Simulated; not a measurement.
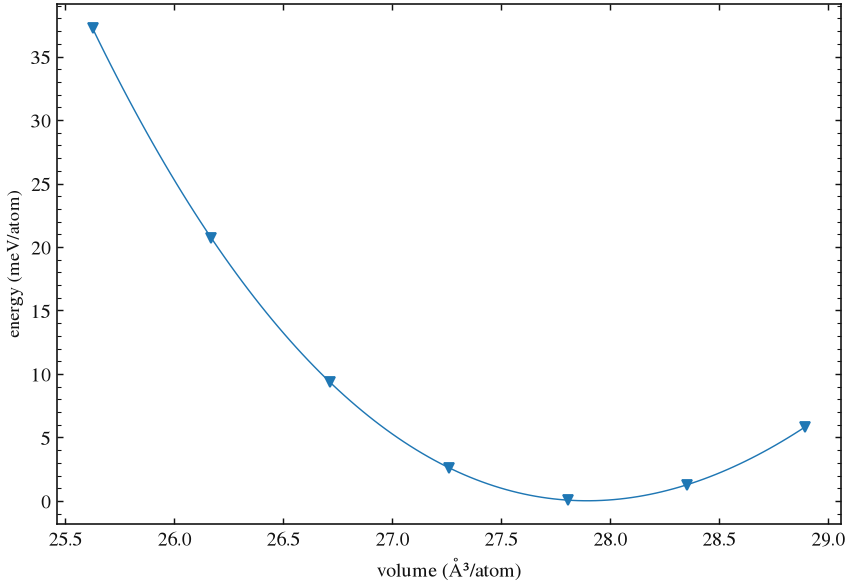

Plotted: energy against volume for Se, space group P3_121 (No. 152).

The given structure:
```cif
data_structure
_symmetry_space_group_name_H-M 'P 1'
_symmetry_Int_Tables_number 1
_cell_length_a 4.3662
_cell_length_b 4.3662
_cell_length_c 4.9536
_cell_angle_alpha 90.000
_cell_angle_beta 90.000
_cell_angle_gamma 120.000
_cell_volume 81.78
loop_
_atom_site_label
_atom_site_type_symbol
_atom_site_fract_x
_atom_site_fract_y
_atom_site_fract_z
_atom_site_occupancy
Se1 Se 0.77460 0.77460 0.00000 1
Se2 Se 0.00000 0.22540 0.66667 1
Se3 Se 0.22540 0.00000 0.33333 1
```

Method: plane-wave DFT, no spin polarisation; energies at scaled volumes of the given cell, shape and fractions fixed, counted from the fit's minimum, third-order Birch-Murnaghan fit. Level: r2SCAN.

k mesh 7×7×6; occupations Fermi–Dirac; smearing width 0.05 eV; potentials built-in PAW; wave cutoff 500 eV; density cutoff 2000 eV.

From this curve and the settings, what does the calculation give for the pressure at the same points?

The pressure falls from 5.67 GPa at volume 25.63 Å³/atom to −1.81 GPa at 28.90 Å³/atom, and changes sign near 27.90 Å³/atom.

| volume (Å³/atom) | pressure (GPa) |
| --- | --- |
| 25.63 | 5.67 |
| 26.17 | 4.07 |
| 26.72 | 2.64 |
| 27.26 | 1.34 |
| 27.81 | 0.18 |
| 28.35 | −0.87 |
| 28.90 | −1.81 |

Keep in mind: the atomic fractions, and in a volume scan the shape, are frozen while scaling, which makes layered, chain and framework solids too stiff.

The r2SCAN equation of state behind this (3 atoms in its input) took 78 s (wall time) on 2 threads of Arm Neoverse V1. The host was shared, and the program was a development build.
